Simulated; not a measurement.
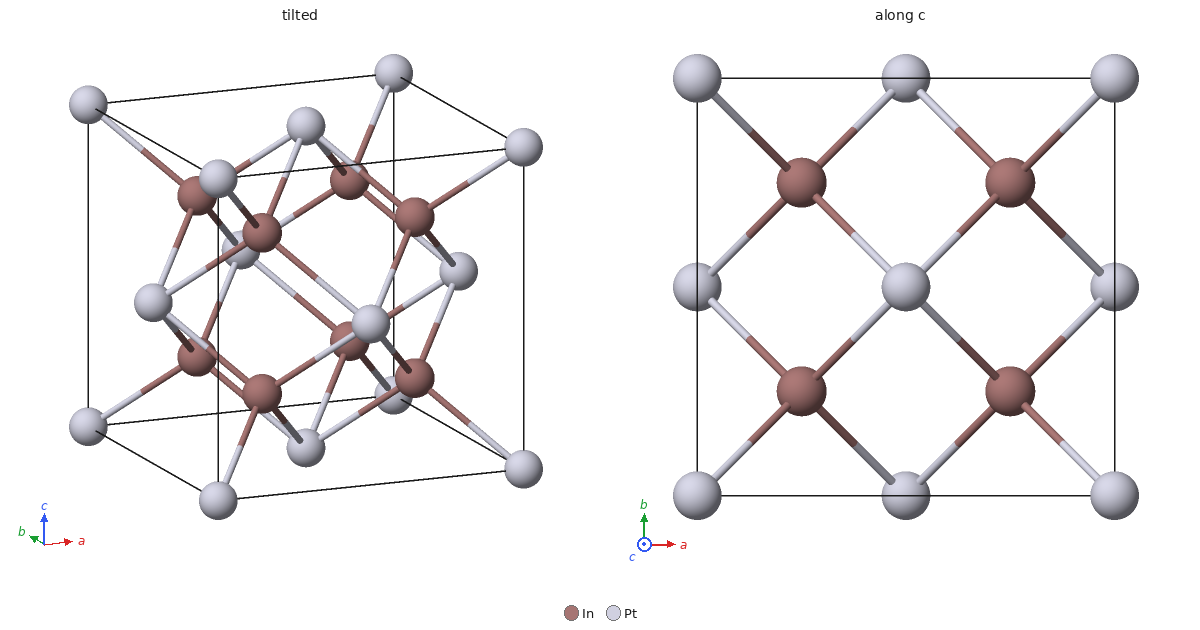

The image is a ball-and-stick drawing of a crystal, viewed slightly off an axis and along the c axis. The box is the conventional unit cell; atoms on or close to its faces, edges and corners are drawn wherever they repeat. Cell: a = 6.48 Å, b = 6.48 Å, c = 6.48 Å, α = 90.00°, β = 90.00°, γ = 90.00°.

The model was built from a structure as deposited in the Crystallography Open Database. Earlier steps of the study may have refined or changed the cell and positions. The program was used for an electronic-structure calculation on it.

### Explain the picture.

The stoichiometry is In$_{2}$Pt. Space group: Fm-3m (No. 225). Lattice: face-centred cubic. The prototype is fluorite (CaF₂ type). The cell comprises 4 formula units: 8 In, 4 Pt. Each In atom has four Pt in a tetrahedral arrangement at about 2.8 Å around it. Each Pt has eight In in a cubic arrangement at about 2.8 Å. The bonds build a three-dimensional framework.

Results below were computed with an electronic-structure code, DFT PBE, scalar-relativistic, plane waves, PAW; the settings were wavefunction cutoff 420 eV, k-points about 0.14 Å⁻¹ apart, Gaussian smearing of 0.1 eV, no spin polarisation.

### What is the electronic character?

No gap: in this calculation bands cross the Fermi level.

### Predict the Bader charges.

In +0.62 e; Pt -1.24 e.

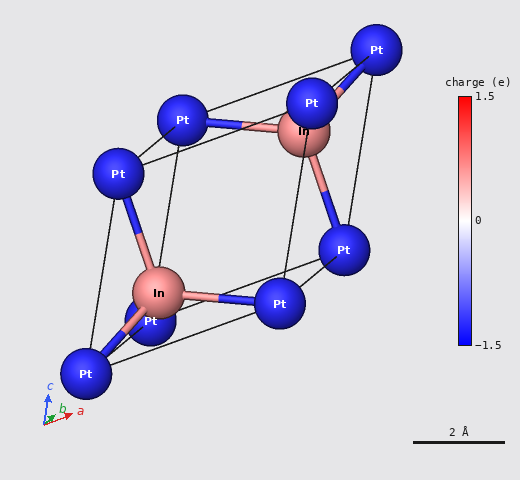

The atoms coloured by those charges. The run's cell of 3 atoms is drawn, so axes and origin can differ from the first picture.

### Does this geometry sit at a stationary point of the energy?

Yes. All forces vanish to within 0.01 eV/Å. The pressure is 0.0 GPa, close to zero.

A run of the PBE single point behind this (3 atoms in its input) took 38 s (wall time) on one thread of Arm Neoverse V2. Command: `dft run input.yaml --threads 1 --pin off --max-ram 2560MiB --backend cpu --events-out ev --progress --plain --runs-dir out`. The host was shared, and the program was a development build.
